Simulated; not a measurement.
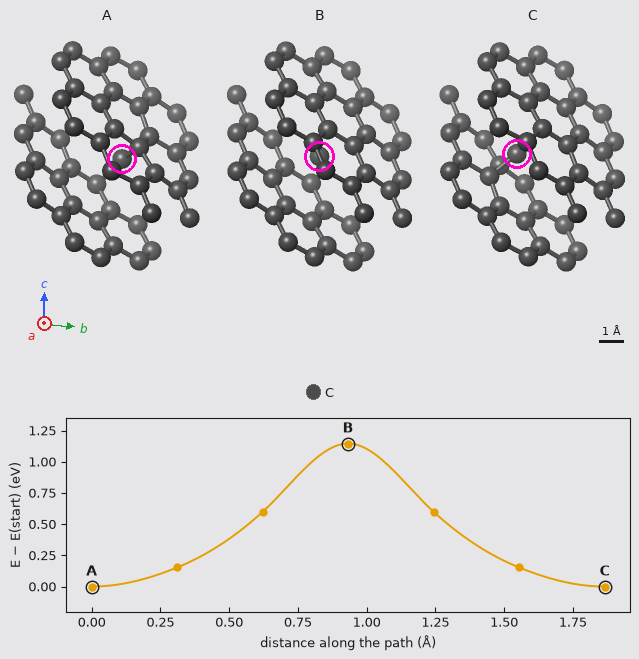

A search for the minimum-energy path of a defect cell of composition C (33 atoms in the cell) by the nudged elastic band. Images are numbered from 0 (start) to 6 (end). Frames A to C are images 0, 3, 6. A ball-and-stick model of the atoms within 4.9 Å of the middle of the path, seen along the a axis. The moving atom is ringed, with any periodic copies. Bonds to atoms that aren't drawn are left out.

Computed with DFT PBE+D3(BJ), scalar-relativistic, plane waves, PAW. Settings: plane-wave cutoff 420 eV; k-point mesh 2 × 2 × 2; Gaussian smearing 0.02 eV; 5 movable images; climbing image.

Read off the barrier and say what moves.

Answer. The two ends have the same energy, and the highest point, image 3, lies 1.15 eV above the start. A C atom travels furthest, 1.36 Å from end to end, roughly along [−1 −3 0], on a path that bends up to 0.18 Å away from the straight line. At the highest image its nearest neighbour (C) is 1.99 Å away, against 1.48 Å at the start, and the surrounding atoms stand up to 0.11 Å off the mean of their end positions. Breaking: 2 C–C (1.48–1.52 → 2.59–2.80 Å). Forming: 2 C–C (2.59–2.80 → 1.48–1.52 Å). The band converged in 7 iterations. The largest component of the band force went from 1.2 to 0.03 eV/Å. The climbing image converged on the top of the path. Its curvatures weren't checked.

Limits of the set-up: the periodic images lie only 6.6 Å apart, so the values are limited by the cell's size.

The run took 3.4 min on 4 threads of Arm Neoverse V1 (shared host), peak memory 1.3 GiB.
